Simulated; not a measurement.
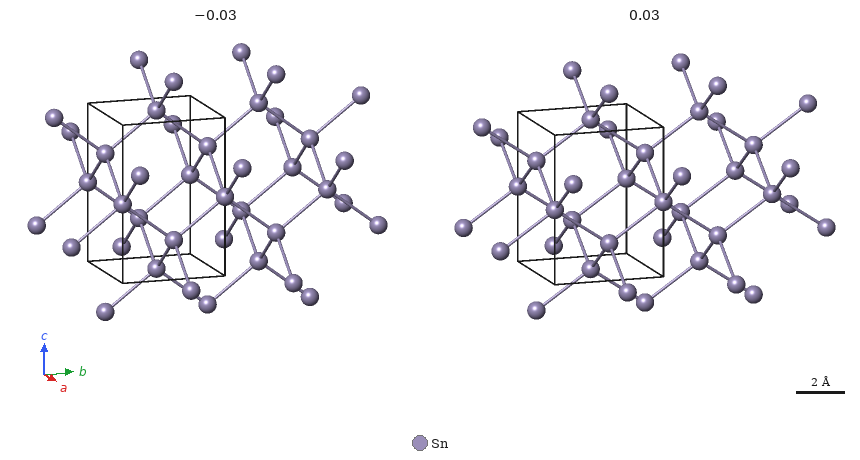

A crystal of Sn (set up in Fd-3m), under biaxial strain in the a–b plane (c relaxed, atoms fixed by symmetry), with energies (extrapolated to zero smearing) counted from the relaxed crystal, which is the row at zero; the cubic crystal is set up in a tetragonal cell with a = a(cubic)/√2 and c = a(cubic). The picture shows the first and the last member. A ball-and-stick model of the cell of the calculation, repeated 1 × 2 × 1 with one cell outlined, seen slightly off an axis.

Computed with an electronic-structure code: DFT r2SCAN, scalar-relativistic, plane waves, PAW. Set-up: plane-wave cutoff 500 eV; k-point mesh 12 × 12 × 8; occupations gaussian; smearing width 0.1 eV; no spin polarisation; force threshold 0.008 eV/Å.

```csv
strain,energy (meV/atom),a (Å),c (Å)
−0.03,15.16,4.503,6.750
−0.02,6.66,4.549,6.689
−0.01,1.68,4.595,6.629
0.0,0.00,4.642,6.565
0.01,?,?,?
0.02,5.63,4.735,6.445
0.03,12.47,4.781,6.383
```

One row is withheld. What does the calculation give there?

A parabola through three neighbouring rows (0.0, 0.02, 0.03) gives, with Lagrange weights, (0.3333)(0.00) + (1.0000)(5.63) + (−0.3333)(12.47) = 1.47 meV/atom. The calculation gives 1.39 meV/atom (a = 4.688 Å, c = 6.507 Å). The estimate is 0.08 meV/atom too high. From the first member to the last: Sn–Sn 2.814 → 2.874 Å.

The whole series:

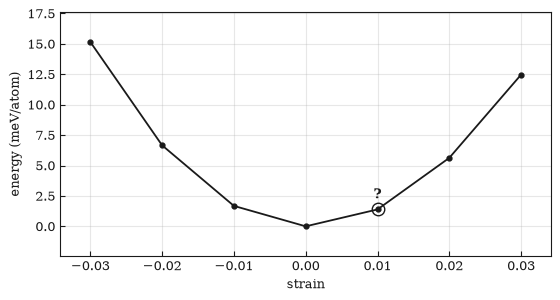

Whether another phase lies lower wasn't checked.

Wall times with 4 atoms in the input, where recorded: r2SCAN single point, 76 s on one thread of Arm Neoverse V2; r2SCAN cell relaxation (6 runs), 3.1 to 3.6 min each on one thread of Intel Xeon Platinum 8488C (Sapphire Rapids). Launch command: `dft run input.yaml --threads 1 --pin off --max-ram 2560MiB --backend cpu --events-out ev --progress --plain --runs-dir out`. This isn't a like-for-like benchmark. The hosts were shared, so the times are rough. The program was a development build.
